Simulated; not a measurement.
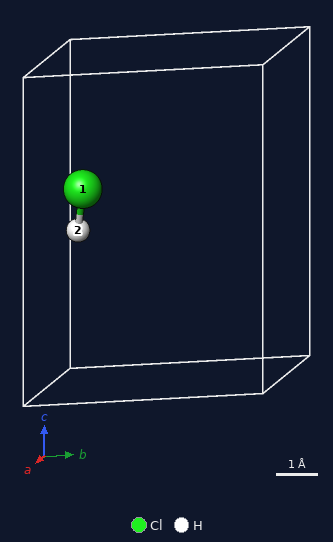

The input geometry (ball-and-stick view of the cell of the calculation, with the vacuum cut short, seen slightly off an axis; atoms are numbered from 1 in the order of the input). An atom can appear more than once, as a periodic image. Near neighbours in the periodic cell (some may lie outside the picture): Cl has 1 H at 1.30 Å; H has 1 Cl at 1.30 Å.

## Single-point calculation of HCl

- system: HCl (molecule in a box, 2 atoms in the cell)
- method: DFT PBE+D3(BJ), scalar-relativistic, plane waves, PAW, no spin polarisation

The structure derives from an entry of the Crystallography Open Database. It belongs to a series of runs on one base structure; here: the molecular layer at its places in the relaxed adsorbed structure. Figures and captions count atoms from 1; the log counts them from 0 in places.

### Log
```
Engine: dft, aarch64-unknown-linux-gnu
Pseudopotentials: kind: paw
Pseudopotential: Cl, paw, valence charge 7, recommended cutoff 420 eV (normal), Cl.paw
Pseudopotential: H, paw, valence charge 1, recommended cutoff 420 eV (normal), H.paw
Functional definition: PBE
  parameter kappa = 0.804
  parameter beta = 0.06672455060314922
  exchange = pbe_x(kappa = kappa, mu = beta*pi^2/3)
  correlation = pbe_c(beta = beta)
Crystal: 2 atoms, lattice volume = 840.605 Å³
Basis set: ecut = 420 eV, 16495 PW (Γ), exchange–correlation on 90×90×360 points (8 copies of the dense FFT grid, shifted against one another)
Bands: 8, of which v1, the nominal top of the filled ones, is band 4 counted from 1 (3 counted from 0)
Symmetry: 1 space group operations
Space group: P1 (ITA 1), of the structure as read, at distance tolerance 9.4e-5 Å
k-points: 10 of 16 (time reversal used)
Non-local potential: Cl, projectors of the file, l = 0: 2, l = 1: 2, l = 2: 2
Non-local potential: H, projectors of the file, l = 0: 2, l = 1: 1
PAW form: soft (Blöchl's): semilocal exchange-correlation on the pseudo side does not see the compensation charge
PAW one-centre angular grid: Cl, 110 points (default); XC on 64 Gauss nodes
PAW one-centre angular grid: H, 110 points (default); XC on 64 Gauss nodes
Initial density: superposition of atomic densities (neutral atoms: chi_scale 0, normalization atom), corrected by the library's trained network
Initial wavefunctions: pseudopotential atomic-orbital guess
Functional: x = pbe(κ = 0.804, μ = 0.2195149727645171), c = pbe(β = 0.06672455060314922)
SCF iter   1: F=—  HF=-1096.233031 eV  |F-HF|=—  |Δ(HF+E_count)|=         —  Δρ=6.18e-4  dr2=6.90e-3  ethr=1.77e-3  p=-0.172 e·Å  D=-3.69e-2 V/Å  ΔV_dip=0.93 eV  dr2_dipole=7.20e-5  V_vac-E_F(+/−)=5.28/4.34 eV  ⟨swp⟩=6.9  Hψ=831  notcnv=0
efield: sawtooth ramp at fractional position 0.1325 (placed from the atoms, in the widest stretch of the axis that holds none; the zero of the levels goes with the place), width 0.0400; the density the first Hamiltonian is built on has a dipole p = -0.172 e·Å; the dipole correction subtracts the counter field D = -3.69e-2 V/Å, which shifts the + side's vacuum level by +0.93 eV against the − side's; the planar-averaged density in the ramp window peaks in size at 2.0e-7 e/Å³
preconditioner: auto → Resta (q_TF=auto, 1.256 Å⁻¹)  ε∞=1.1  [insulator: Δε(μ)=6.149 eV  Ē_g=9.007 eV  σ=0.100 eV  W_gap=1.00  n_scr=28 (ndim 8)  ℏωp=3.1 eV  f_vac=0.885  D(μ)=0.00/eV (n_scr^D=0)  ε∞_Penn≈1.1  vacuum switching on, ρ_ref=5.9e-3 e/Å³]
SCF iter   2: F=—  HF=-1096.232073 eV  |F-HF|=—  |Δ(HF+E_count)|=   9.58e-4  Δρ=2.74e-4  dr2=5.91e-4  ethr=8.62e-5  p=-0.160 e·Å  D=-3.44e-2 V/Å  ΔV_dip=0.87 eV  dr2_dipole=3.57e-5  V_vac-E_F(+/−)=5.21/4.34 eV  ⟨swp⟩=2.0  Hψ=194  notcnv=0
SCF iter   3: F=—  HF=-1096.232259 eV  |F-HF|=—  |Δ(HF+E_count)|=   1.86e-4  Δρ=1.02e-4  dr2=5.55e-5  ethr=7.39e-6  p=-0.166 e·Å  D=-3.58e-2 V/Å  ΔV_dip=0.90 eV  dr2_dipole=2.48e-6  V_vac-E_F(+/−)=5.21/4.31 eV  ⟨swp⟩=2.0  Hψ=110  notcnv=0
SCF iter   4: F=—  HF=-1096.232640 eV  |F-HF|=—  |Δ(HF+E_count)|=   3.80e-4  Δρ=1.26e-5  dr2=1.13e-6  ethr=6.93e-7  p=-0.171 e·Å  D=-3.68e-2 V/Å  ΔV_dip=0.93 eV  dr2_dipole=2.66e-8  V_vac-E_F(+/−)=5.20/4.27 eV  ⟨swp⟩=2.0  Hψ=149  notcnv=0
iter 5 did not close the SCF: its close was put off for the readings that it lacked (scf_convergence_deferred on its scf_iter line)
SCF iter   5: F=-1096.232655 eV  HF=-1096.232655 eV  |F-HF|=3.41e-8  |Δ(HF+E_count)|=   1.57e-5  Δρ=3.31e-6  dr2=4.09e-8  ethr=1.41e-8  p=-0.172 e·Å  D=-3.69e-2 V/Å  ΔV_dip=0.93 eV  dr2_dipole=2.07e-10  V_vac-E_F(+/−)=5.20/4.27 eV  ⟨swp⟩=2.0  Hψ=137  notcnv=0
SCF iter   6: F=-1096.232655 eV  HF=-1096.232655 eV  |F-HF|=4.04e-9  |Δ(HF+E_count)|=   4.01e-8  Δρ=9.01e-7  dr2=7.77e-9  ethr=5.12e-10  p=-0.172 e·Å  D=-3.69e-2 V/Å  ΔV_dip=0.93 eV  dr2_dipole=2.60e-12  V_vac-E_F(+/−)=5.20/4.27 eV  ⟨swp⟩=10.1  Hψ=630  notcnv=0
SCF 1 converged in 6 iterations: F = -1096.232655 eV  dr2 = 7.77e-9
  greatest PAW one-centre occupation: 0.908 electrons in one spin orbital (limit 2), on the Cl atom at site 0 (counted from 0), in its partial waves of l = 0
```

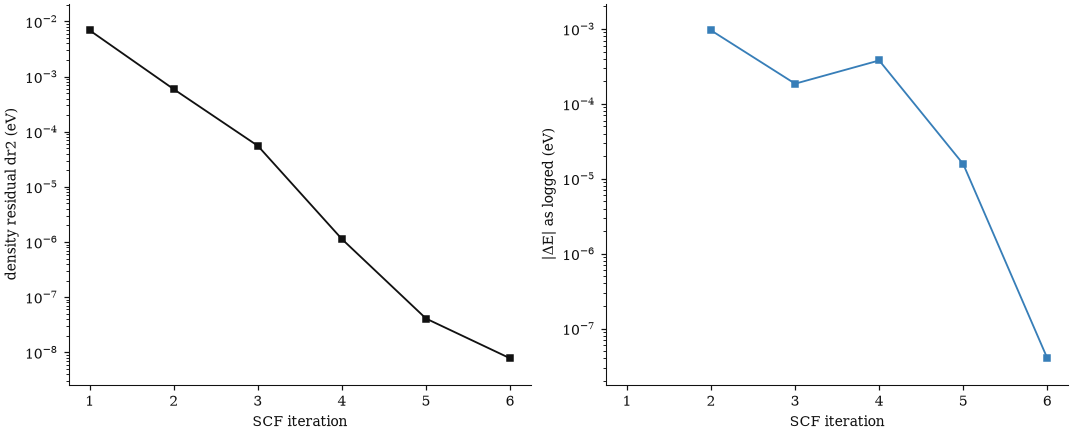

Convergence of the self-consistent field: density residual dr2 and size of the energy change against the SCF iteration. The residual falls at every step.

```
SCF converged after 6 iterations
Free energy (F): -1096.232655 eV
Harris-Foulkes:  -1096.232655 eV  (|F-HF|=4.04e-9)
Internal energy: -1096.232655 eV  (E = F + TS)
E sigma→0 (E₀):  -1096.232655 eV
Fermi energy:    -4.475391 eV
Dipole field:    D = -0.036947 V/Å  (p = -0.171637 e·Å, saw-weighted, corrected)
Work function:   Φ+ = 5.2001 eV   Φ− = 4.2675 eV
Levels:          The Fermi level and band energies are counted from a zero that moves with the ramp; work functions are not
--- Per-component energies (eV) ---
  E_band       = -94.552679
  E_kinetic    = 172.471785
  E_local      = -1137.654388  (includes V_loc(G=0)·N_el)
  E_nonlocal   = 30.169237
  E_hartree    = 484.752802
  E_xc         = -114.705436
  E_vxc        = -131.691942  (∫ρ·V_xc dr)
  E_paw        = -659.785271  (= ΣΔE_a)
  E_vpaw       = 2.517793  (= ΣTr[D̂ρ^β])
  E_aug_tail   = -0.001038  (compensation charges beyond the density's cutoff)
  E_efield     = 0.003171  (sawtooth field / dipole correction)
  E_vefield    = 0.130499  (∫n·V_field dr)
  E_ewald      = 128.530157
  E_disp       = -0.013674  (pairwise vdW)
  E_smearing   = -0.000000  (= −TS)
  E_closure    = -0.000000  (closes the sum)
  Σ components = -1096.232655   (vs F -1096.232655, Δ=0.00e0)
--- Forces (eV/Å), atoms counted from 1 ---
  atom   1  Cl    -0.18859677    -0.07080991    -0.38718818
  atom   2  H      0.18861380     0.07081604     0.38720711
  max |Σ_I F_I| component: 1.89e-5 eV/Å
--- Band table (eV; the first three rows and the last of 10) ---
  k-point 0: bands = ["-20.7480", "-11.3039", "-7.6023", "-7.5924", "-1.3586", "-0.0481", "0.3185", "0.4678"]
  k-point 1: bands = ["-20.7477", "-11.3038", "-7.6123", "-7.6033", "-1.1366", "0.2524", "0.5322", "0.6552"]
  k-point 2: bands = ["-20.7474", "-11.3037", "-7.6296", "-7.6067", "-0.8621", "0.6339", "1.1537", "1.3121"]
  k-point 9: bands = ["-20.7474", "-11.3046", "-7.6296", "-7.6049", "-0.8455", "0.6229", "1.1065", "1.2988"]
```

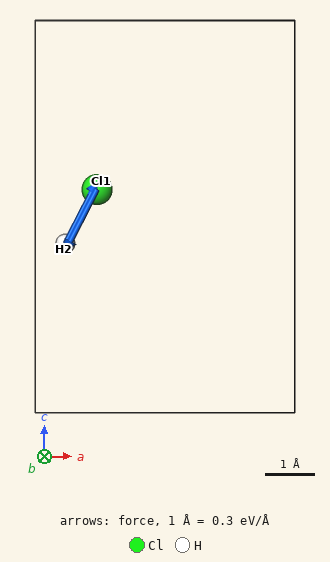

Forces on the atoms as blue arrows (ball-and-stick view of the cell of the calculation, with the vacuum cut short, along the b axis; atoms are numbered from 1 in the order of the input). The largest act on H2 (0.44 eV/Å); Cl1 (0.44 eV/Å). The geometry is not a stationary point of this energy.

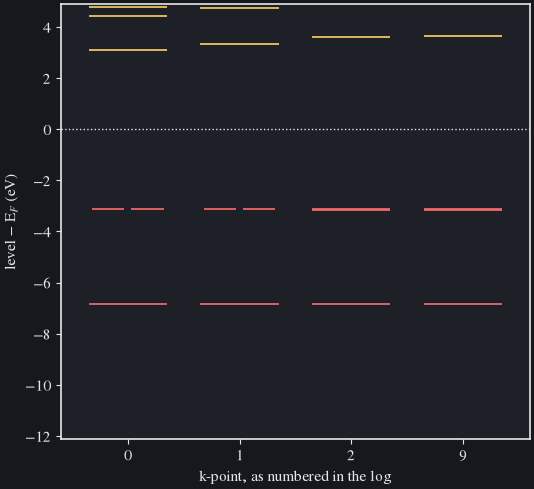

Kohn–Sham levels near the Fermi level (dotted) at the few k-points that the log prints; levels within 0.02 eV of each other stand side by side. Among these points the highest filled and lowest empty levels are 6.23 eV apart, which is the gap on the mesh.

This output came from the following input.

### The input
```yaml
crystal:
  lattice:
    - [6.2011598392, 0.0, 0.0]
    - [-3.1005799196, 5.3703619537, 0.0]
    - [0.0, 0.0, 25.2415322582]
  atoms:
    - { symbol: Cl, position: [0.2380281414, 0.0995751891, 0.6747262813] }
    - { symbol: H, position: [0.1156432367, 0.0559392373, 0.6303496453] }
basis:
  ecutwfc: 420
kpoints:
  mp_grid: { grid: [4, 4, 1] }
hamiltonian:
  xc: pbe
  dispersion: d3bj
scf:
  occupations: { method: gaussian, width: 0.1 }
output:
  forces: true
  eigenvalues: true
  write_density: true
  volumetric_format: npy
efield:
  axis: 3
  dipole_correction: true
  ramp_width: 0.04
```

Command:
```bash
dft run input.yaml --threads 4 --pin off --max-ram 10240MiB --backend cpu --events-out ev --progress --plain --runs-dir out
```

### Results in brief

```json
{"quantity": "outcome", "value": "converged"}
{"quantity": "electrons treated", "value": "8"}
{"quantity": "free energy", "value": "−1096.2327 eV"}
{"quantity": "Fermi energy", "value": "−4.475 eV"}
{"quantity": "gap on the k-point mesh", "value": "6.23 eV"}
{"quantity": "largest force (length of the vector)", "value": "0.436 eV/Å"}
{"quantity": "hardware", "value": "4 threads of Arm Neoverse V2, 24 GiB of memory available, shared host"}
{"quantity": "wall time", "value": "2.3 s (CPU time 8.5 s)"}
{"quantity": "peak memory", "value": "0.84 GiB"}
```
